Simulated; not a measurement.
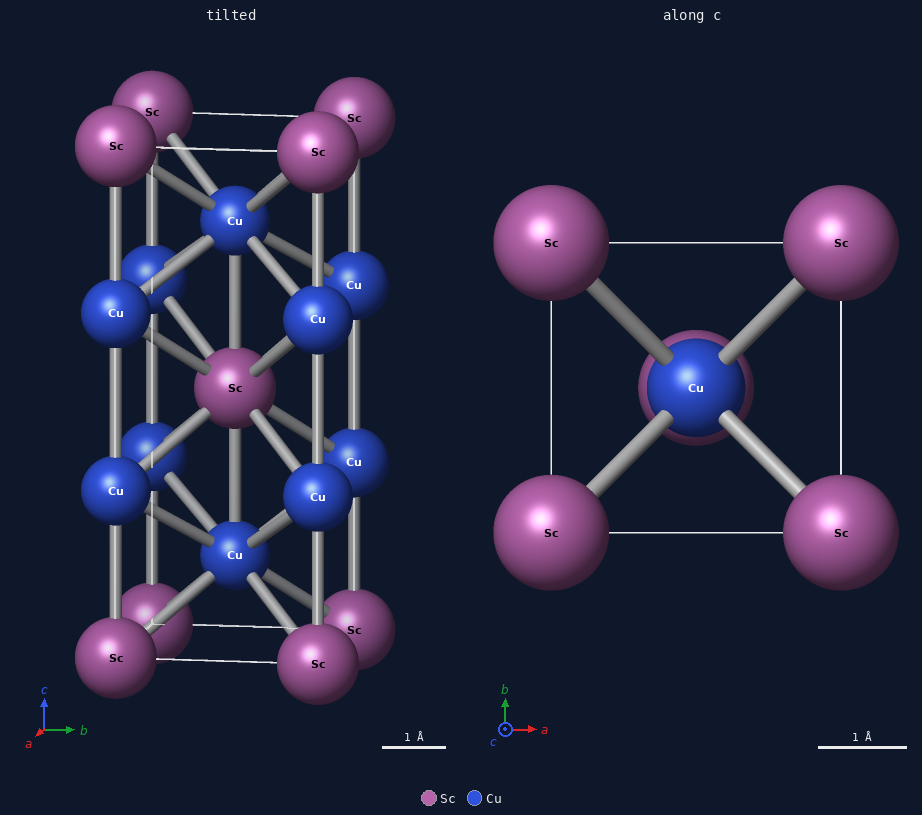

The image is a ball-and-stick drawing of a crystal, viewed slightly off an axis and along the c axis. The lines enclose the conventional unit cell; boundary atoms appear with their images. Cell: a = 3.31 Å, b = 3.31 Å, c = 8.37 Å, α = 90.00°, β = 90.00°, γ = 90.00°.

Its origin is a structure listed in the Materials Project. Earlier steps of the study may have refined or changed the cell and positions. It went into a calculation with the program.

> What structure is drawn here?

Formula: ScCu₂. Space group: I4/mmm (No. 139). Lattice: body-centred tetragonal. Cell content: 2 Sc, 4 Cu, that is 2 formula units. The Sc atoms are each bonded to ten Cu at about 2.7 Å. Cu is linked to five Sc and five Cu (about 2.7 Å to Sc, 2.7 to 2.9 Å to Cu). The bonds build a three-dimensional framework.

Theory: DFT r2SCAN, scalar-relativistic, plane waves, PAW. Numerical settings: a cutoff energy of 500 eV, k-points about 0.13 Å⁻¹ apart, Gaussian smearing of 0.1 eV, no spin polarisation.

> Predict the gap.

No gap: in this calculation bands cross the Fermi level.

> What are the atomic charges by Bader's partition?

Sc +1.52 e; Cu -0.76 e.

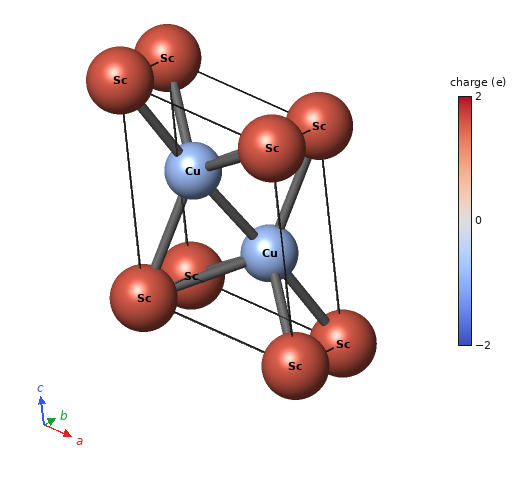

The atoms coloured by those charges. The run's cell of 3 atoms is drawn in a reduced setting, so axes and origin can differ from the first picture.

> Are forces and stress small enough to call this relaxed?

No. The largest force is 0.04 eV/Å, on Cu. The pressure is -3.0 GPa, so the cell would contract.

Cost: the r2SCAN single point behind this (3 atoms in its input) took 2.4 min (wall time) on one thread of Intel Xeon Platinum 8488C (Sapphire Rapids), with a peak memory of 1.7 GiB. Command: `dft run input.yaml --threads 1 --pin off --max-ram 2560MiB --backend cpu --events-out ev --progress --plain --runs-dir out`. The host was shared, so the time is rough. The program was a development build.
